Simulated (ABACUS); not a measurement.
**Band-structure run of Ni (part 1 of 2)**

- system: Ni (Fm-3m, 1 atom in the cell)
- method: Kohn-Sham DFT of a periodic cell, AM05, PseudoDojo NC SR 0.4.1 PBEsol standard, spin-polarised (ABACUS 3.10.1)

The structure derives from a Materials Project entry.

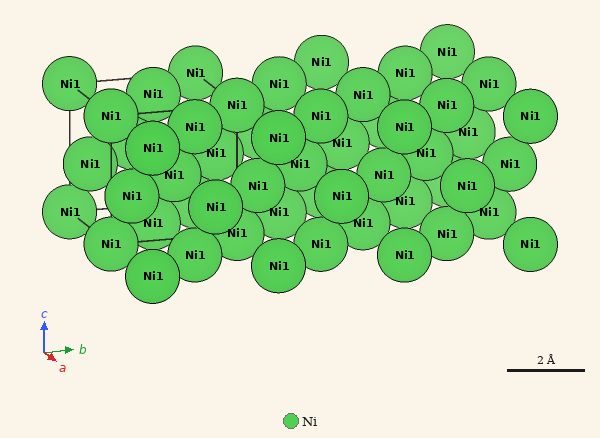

Figure 1. The input geometry (spheres-only view of the cell 4 times as large as that of the calculation, set on its symmetry axes, repeated 2 × 3 × 1, seen slightly off an axis; atoms are numbered from 1 in the order of the input).

Summary

| quantity | value |
| --- | --- |
| outcome | converged |
| space group (tolerance 0.01 Å) | Fm-3m (225) |
| electrons treated | 18 |
| free energy | −4559.3677 eV |
| Fermi energy of the self-consistent step | 19.287 eV |
| gap on the k-point mesh | none (metallic) |
| net moment of the cell | 0.71 μB |
| integrated absolute moment | 0.78 μB |
| pressure | −4.12 GPa |
| largest force (length of the vector) | under 0.001 eV/Å |
| hardware | 4 threads of Intel Xeon (Sapphire Rapids), 16 GiB of memory available, shared host |

Input
```
INPUT_PARAMETERS
suffix              Ni
calculation         scf
basis_type          pw
pseudo_dir          ./
symmetry            1
dft_functional      GGA_X_AM05+GGA_C_AM05
ecutwfc             98
pseudo_rcut         10
nspin               2
nbands              20
ks_solver           dav
smearing_method     fd
smearing_sigma      0.00367493
scf_thr             1e-08
scf_nmax            100
mixing_type         broyden
mixing_beta         0.4
cal_force           1
cal_stress          1
out_chg             1
out_pot             2
out_elf             1
```

File STRU
```
ATOMIC_SPECIES
Ni 58.6934 Ni.upf

LATTICE_CONSTANT
1.8897261246

LATTICE_VECTORS
0.0000000000 1.7375729330 1.7375729330
1.7375729330 0.0000000000 1.7375729330
1.7375729330 1.7375729330 0.0000000000

ATOMIC_POSITIONS
Cartesian

Ni
0.0
1
0.0000000000 0.0000000000 0.0000000000 1 1 1 mag 1
```

File KPT
```
K_POINTS
0
Gamma
10 10 10 0 0 0
```

Run as:
```bash
OMP_NUM_THREADS=1 mpirun -np 4 abacus > log
```

What the program printed
```
ABACUS v3.10.1

               Atomic-orbital Based Ab-initio Computation at UStc

 ------------------------------------------------------------------------------------

 READING GENERAL INFORMATION
                           global_out_dir = OUT.Ni/
                           global_in_card = INPUT
                               pseudo_dir = ./
                              orbital_dir =
                                    DSIZE = 4
                                    GSIZE = 1

 READING UNITCELL INFORMATION
                                    ntype = 1
                  lattice constant (Bohr) = 1.88973
              lattice constant (Angstrom) = 1

 READING ATOM TYPE 1
                               atom label = Ni
                      L=0, number of zeta = 1
                      L=1, number of zeta = 1
                      L=2, number of zeta = 1
             number of atom for this type = 1
               magnetization of element 1 = 1

                        TOTAL ATOM NUMBER = 1
CARTESIAN COORDINATES ( UNIT =       1.889726124600 Bohr ).
    atom                   x                   y                   z     mag                  vx                  vy                  vz
tauc_Ni1            0.0000000000        0.0000000000        0.0000000000  1.0000        0.0000000000        0.0000000000        0.0000000000

                          Volume (Bohr^3) = 70.8037
                             Volume (A^3) = 10.492

 Lattice vectors: (Cartesian coordinate: in unit of a_0)
                   +0            +1.73757            +1.73757
             +1.73757                  +0            +1.73757
             +1.73757            +1.73757                  +0
 Reciprocal vectors: (Cartesian coordinate: in unit of 2 pi/a_0)
            -0.287758           +0.287758           +0.287758
            +0.287758           -0.287758           +0.287758
            +0.287758           +0.287758           -0.287758
 The esolver type has been set to : ksdft_pw

                PAO radial cut off (Bohr) = 10

 Read in pseudopotential file is Ni.upf
                     pseudopotential type = NC
          exchange-correlation functional = PBESOL
                 nonlocal core correction = 1
                        valence electrons = 18
                                     lmax = 2
                           number of zeta = 4
                     number of projectors = 6
                           L of projector = 0
                           L of projector = 0
                           L of projector = 1
                           L of projector = 1
                           L of projector = 2
                           L of projector = 2
 XC functional updated to : GGA_X_AM05+GGA_C_AM05
          exchange-correlation functional = GGA_X_AM05+GGA_C_AM05
     initial pseudo atomic orbital number = 10
 The readin total magnetization is 1

 SETUP THE ELECTRONS NUMBER
            electron number of element Ni = 18
      total electron number of element Ni = 18
            AUTOSET number of electrons:  = 18
                           occupied bands = 9
                                   NBANDS = 20
                                   NLOCAL = 9

%%%%%%%%%%%%%%%%%%%%%%%%%%%%%%%%%%%%%%%%%%%%%%%%%%%%%%%%%%%%%%%%%%%%%%%%%%%%%%%%%%%%%%%%%%%%%%%%%%%%%%%%%%
 Warning: the number of valence electrons in pseudopotential > 10 for Ni: [Ar] 3d8 4s2
 Pseudopotentials with additional electrons can yield (more) accurate outcomes, but may be less efficient.
 If you're confident that your chosen pseudopotential is appropriate, you can safely ignore this warning.
%%%%%%%%%%%%%%%%%%%%%%%%%%%%%%%%%%%%%%%%%%%%%%%%%%%%%%%%%%%%%%%%%%%%%%%%%%%%%%%%%%%%%%%%%%%%%%%%%%%%%%%%%%

 SETUP THE PLANE WAVE BASIS
 energy cutoff for charge/potential (unit:Ry) = 392
            fft grid for charge/potential = [ 30, 30, 30 ]
                        fft grid division = [ 1, 1, 1 ]
        big fft grid for charge/potential = [ 30, 30, 30 ]
                                     nbxx = 7200
                                     nrxx = 7200

 SETUP PLANE WAVES FOR CHARGE/POTENTIAL
                    number of plane waves = 9377
                         number of sticks = 583

 PARALLEL PW FOR CHARGE/POTENTIAL
     PROC   COLUMNS(POT)             PW
        1            145           2342
        2            146           2345
        3            146           2345
        4            146           2345
 --------------- sum -------------------
        4            583           9377
                            number of |g| = 141
                                  max |g| = 35.4403
                                  min |g| = 0.248413

----------- Double Check Mixing Parameters Begin ------------
mixing_type: broyden
mixing_beta: 0.4
mixing_gg0: 1
mixing_gg0_min: 0.1
mixing_beta_mag: 1.6
mixing_gg0_mag: 0
mixing_ndim: 8
----------- Double Check Mixing Parameters End ------------

 LATTICE VECTORS: (CARTESIAN COORDINATE: IN UNIT OF A0)
                   +0            +1.73757            +1.73757
             +1.73757                  +0            +1.73757
             +1.73757            +1.73757                  +0
                       right hand lattice = 1
                                   NORM_A = 2.4573
                                   NORM_B = 2.4573
                                   NORM_C = 2.4573
                           ALPHA (DEGREE) = 60
                           BETA  (DEGREE) = 60
                           GAMMA (DEGREE) = 60

 The lattice vectors have been changed (STRU_SIMPLE.cif)

(for optimal symmetric configuration:)
                             BRAVAIS TYPE = 3
                     BRAVAIS LATTICE NAME = 03. Cubic F (face-centered)
                                    ibrav = 3
                                    IBRAV = 3
                                  BRAVAIS = FACE CENTERED CUBIC
                       LATTICE CONSTANT A = 3.47515
Original cell was already a primitive cell.
                        ROTATION MATRICES = 48
              PURE POINT GROUP OPERATIONS = 48
                   SPACE GROUP OPERATIONS = 48
                              POINT GROUP = O_h
               POINT GROUP IN SPACE GROUP = O_h

 SETUP K-POINTS
                                    nspin = 2
                   Input type of k points = Monkhorst-Pack(Gamma)
                                   nkstot = 1000
                       right hand lattice = 1
(for reciprocal lattice: )
                             BRAVAIS TYPE = 2
                     BRAVAIS LATTICE NAME = 02. Cubic I (body-centered)
                                    ibrav = 2
                       right hand lattice = 1
(for k-lattice: )
                             BRAVAIS TYPE = 2
                     BRAVAIS LATTICE NAME = 02. Cubic I (body-centered)
                                    ibrav = 2
                       right hand lattice = 1
                        ROTATION MATRICES = 48
                               nkstot_ibz = 47
K-POINTS REDUCTION ACCORDING TO SYMMETRY
     IBZ    DIRECT_X    DIRECT_Y    DIRECT_Z  WEIGHT  ibz2bz
       1  0.00000000  0.00000000  0.00000000  0.0010       0
       2  0.10000000  0.10000000  0.10000000  0.0080       1
       3  0.20000000  0.20000000  0.20000000  0.0080       2
       4  0.30000000  0.30000000  0.30000000  0.0080       3
       5  0.40000000  0.40000000  0.40000000  0.0080       4
       6  0.50000000  0.50000000  0.50000000  0.0040       5
       7  0.10000000  0.10000000  0.00000000  0.0060      11
       8  0.20000000  0.20000000  0.10000000  0.0240      12
       9  0.30000000  0.30000000  0.20000000  0.0240      13
      10  0.40000000  0.40000000  0.30000000  0.0240      14
      11  0.50000000  0.50000000  0.40000000  0.0240      15
      12  0.50000000  0.40000000  0.40000000  0.0240      16
      13  0.40000000  0.30000000  0.30000000  0.0240      17
      14  0.30000000  0.20000000  0.20000000  0.0240      18
      15  0.10000000  0.10000000  0.20000000  0.0120      19
      16  0.20000000  0.20000000  0.00000000  0.0060      22
      17  0.30000000  0.30000000  0.10000000  0.0240      23
      18  0.40000000  0.40000000  0.20000000  0.0240      24
      19  0.50000000  0.50000000  0.30000000  0.0240      25
      20 -0.40000000  0.40000000  0.40000000  0.0240      26
      21  0.50000000  0.30000000  0.30000000  0.0240      27
      22  0.40000000  0.20000000  0.20000000  0.0120      28
      23  0.30000000  0.30000000  0.00000000  0.0060      33
      24  0.40000000  0.40000000  0.10000000  0.0240      34
      25  0.50000000  0.50000000  0.20000000  0.0240      35
      26 -0.30000000  0.40000000  0.40000000  0.0240      36
      27 -0.40000000  0.30000000  0.30000000  0.0120      37
      28  0.40000000  0.40000000  0.00000000  0.0060      44
      29  0.50000000  0.50000000  0.10000000  0.0240      45
      30 -0.20000000  0.40000000  0.40000000  0.0120      46
[... 17 further k points ...]

                               nkstot now = 47
[... K-POINTS DIRECT COORDINATES: 47 rows ...]

           k-point number in this process = 47
       minimum distributed K point number = 47
[... stars of the k points ...]
                             nks(nspin=2) = 94
                          nkstot(nspin=2) = 94

[... K-POINTS CARTESIAN COORDINATES: 94 rows ...]

[... K-POINTS DIRECT COORDINATES: 94 rows ...]

 SETUP PLANE WAVES FOR WAVE FUNCTIONS
     energy cutoff for wavefunc (unit:Ry) = 98
              fft grid for wave functions = [ 30, 30, 30 ]
                    number of plane waves = 1687
                         number of sticks = 187

 PARALLEL PW FOR WAVE FUNCTIONS
     PROC   COLUMNS(POT)             PW
        1             47            421
        2             47            423
        3             47            423
        4             46            420
 --------------- sum -------------------
        4            187           1687

 SETUP NONLOCAL PSEUDOPOTENTIALS IN PLANE WAVE BASIS
 Ni non-local projectors:
 projector 1 L=0
 projector 2 L=0
 projector 3 L=1
 projector 4 L=1
 projector 5 L=2
 projector 6 L=2
      TOTAL NUMBER OF NONLOCAL PROJECTORS = 18

 Init Non-Local PseudoPotential table :
 Init Non-Local-Pseudopotential done.

                                     npwx = 303

 Make real space PAO into reciprocal space.
       max mesh points in Pseudopotential = 1001
     dq(describe PAO in reciprocal space) = 0.01
                                    max q = 1192

 number of pseudo atomic orbitals for Ni is 4
WARNING: norm of atomic wavefunction # 4 of atomic type Ni is 0.999949, renormalized

 -------------------------------------------
 SELF-CONSISTENT
 -------------------------------------------
                                 init_chg = atomic

 PW ALGORITHM --------------- ION=   1  ELEC=   1--------------------------------
 Notice: Threshold on eigenvalues was too large.
 hsover_error=0.18 > DRHO=0.00594188
 Origin diag ethr = 0.01
 New diag ethr = 3.30104e-05
          total magnetism (Bohr mag/cell) = 0.734161
       absolute magnetism (Bohr mag/cell) = 0.762233
                        nelec for spin up = 9.36708
                      nelec for spin down = 8.63292

 Density error is 0.00601439826924
                          Error Threshold = 3.3010441929e-05
----------------------------------------------------------
     Energy           Rydberg                 eV
----------------------------------------------------------
 E_KohnSham     -335.1062855186      -4559.3549186682
 E_Harris       -335.4226529775      -4563.6593187712
 E_Fermi        1.4225281870         19.3544889084
----------------------------------------------------------

 PW ALGORITHM --------------- ION=   1  ELEC=   2--------------------------------
          total magnetism (Bohr mag/cell) = 0.681858158174
       absolute magnetism (Bohr mag/cell) = 0.766861761576
                        nelec for spin up = 9.34092907909
                      nelec for spin down = 8.65907092091

 Density error is 0.0017969112592
                          Error Threshold = 3.3413323718e-05
----------------------------------------------------------
     Energy           Rydberg                 eV
----------------------------------------------------------
 E_KohnSham     -335.1072033279      -4559.3674061045
 E_Harris       -334.8955551788      -4556.4877853053
 E_Fermi        1.4115811828         19.2055472755
----------------------------------------------------------
```
